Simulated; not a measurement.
Structure data:

```cif
data_structure
_symmetry_space_group_name_H-M 'P 6/m m m'
_symmetry_Int_Tables_number 191
_cell_length_a 2.4560
_cell_length_b 2.4560
_cell_length_c 8.5238
_cell_angle_alpha 90.000
_cell_angle_beta 90.000
_cell_angle_gamma 120.000
_cell_volume 44.53
loop_
_atom_site_label
_atom_site_type_symbol
_atom_site_symmetry_multiplicity
_atom_site_Wyckoff_symbol
_atom_site_fract_x
_atom_site_fract_y
_atom_site_fract_z
_atom_site_occupancy
C1 C 2 d 0.33333 0.66667 0.50000 1
```

> Interpret the file: composition, symmetry and coordination.

The element is carbon. The cell holds two atoms. The neighbours of C are three C in a trigonal planar arrangement at 1.42 Å. The contacts within bonding distance build C layers parallel to (001).

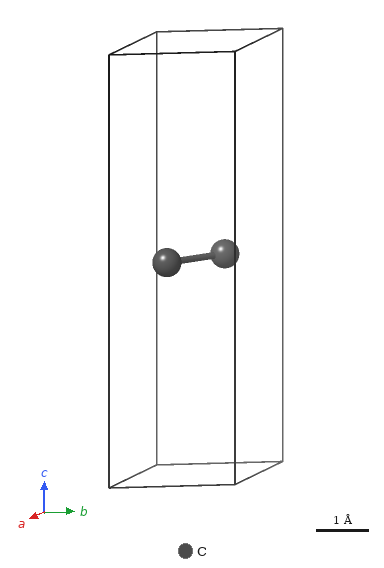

View slightly off an axis, drawn as a ball-and-stick model. The simulation cell is outlined; an atom on or near a face, edge or corner is repeated at each equivalent position. Colours: carbon dark grey.

Starting structure: a structure listed in the Materials Project. Earlier steps of the study may have refined or changed the cell and positions. It was the input of a calculation with the program.

Timing: the r2SCAN single point behind this (2 atoms in its input) needed 1.4 s (wall time) on 2 threads of Intel Xeon 6975P-C (Granite Rapids), with a peak memory of 0.48 GiB. Command: `dft run input.yaml --threads 2 --pin off --max-ram 5120MiB --backend cpu --events-out ev --progress --plain --runs-dir out`. The host was shared with other jobs. The program was a development build.
